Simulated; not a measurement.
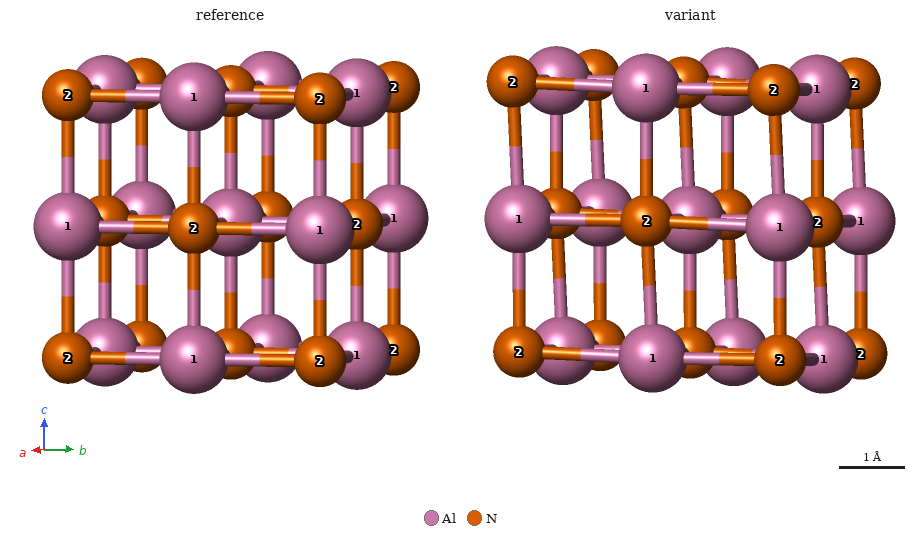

Left: a symmetric starting cell of AlN. Right: the same structure after one change, at the same scale. A ball-and-stick model of the conventional cell (4 times the calculation's cell), seen from a free direction. Lengths and directions refer to the drawn axes.

These are results of DFT PBEsol, scalar-relativistic, plane waves, PAW, not measurements. Set-up: plane-wave cutoff 420 eV; k-point mesh 10 × 10 × 10; occupations gaussian; smearing width 0.02 eV; no spin polarisation.

### Which change leads from the left to the right?

The cell is strained by +6.9 % along [1 −1 1] and +0.9 % across it (volume +8.9 %) and atoms are displaced by 0.03 Å relative to the cell: Al1 0.03 Å along [−1 1 −1], N2 0.03 Å along [1 −1 1]. No relaxation follows. The starting cell wasn't computed here and needn't be at equilibrium, so the pressure needn't be due to the change alone.

### What does the change do?

The pressure is −21.2 GPa (not all of it need come from the change, since the unchanged cell can be under pressure at this level too). The principal stresses (compression positive) are −43.0 GPa along [1 −1 1] and −10.3 GPa across it. The largest forces, 0.2 eV/Å, act on Al1 and N2; on N2 it points along [−1 1 −1]. The forces point straight back along the displacements (cosine −1.00). Among the bonded contacts that change: Al–N 2.035 → 2.057 to 2.134 Å. The space group (tolerance 0.01 Å) goes from Fm-3m (No. 225) to R3m (No. 160).

The PBEsol single point behind this (2 atoms in its input) took 5.3 s of wall time on one thread (processor not recorded). Launch command: `dft run input.yaml --threads 1 --pin off --max-ram 1331MiB --backend cpu --events-out ev --progress --plain --runs-dir out`. The program was a development build.
